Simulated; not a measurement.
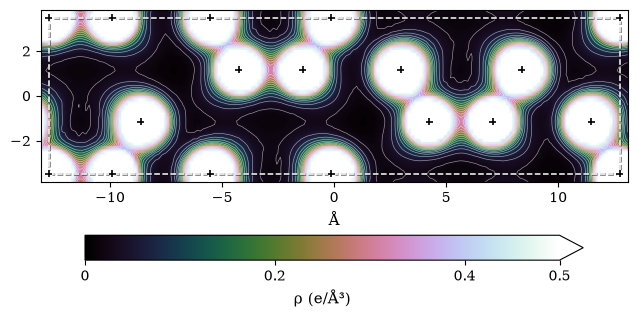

The valence charge density (pseudo) on a plane through atoms (crosses mark nuclei in the plane).

Computed with an electronic-structure code, Kohn-Sham DFT of a periodic cell, LDA, built-in PAW.

Candidates:
A. Mo, a = 3.10 Å, b = 3.10 Å, c = 3.10 Å, α = 90.00°, β = 90.00°, γ = 90.00°. Space group Im-3m; a cell that goes back to a database of computed crystals (as listed there, or changed since), not necessarily the ambient phase; computed pressure about 2 GPa in this cell.
B. InSe, a = 4.03 Å, b = 4.03 Å, c = 25.49 Å, α = 90.00°, β = 90.00°, γ = 120.00°. Space group R3m; computed pressure about −2 GPa in this cell.
C. Cu$_{3}$Pt, a = 3.66 Å, b = 3.66 Å, c = 3.66 Å, α = 90.00°, β = 90.00°, γ = 90.00°. Space group Pm-3m; computed pressure about −5 GPa in this cell.

Which system is this?

Candidate B: InSe on the (110) plane of the conventional cell, which holds In and Se. In–Se (2.65 Å): ρ at the midpoint is about 0.4 e/Å³. In–In (2.84 Å): ρ is about 0.31 e/Å³ halfway.

Time and hardware: 3 timed runs behind this (LDA single point) needed 0.6 to 14 s of wall time each, on 1 to 2 threads of Arm Neoverse V2 or Intel Xeon at 2.3 GHz. The hosts were shared, and the program was a development build.
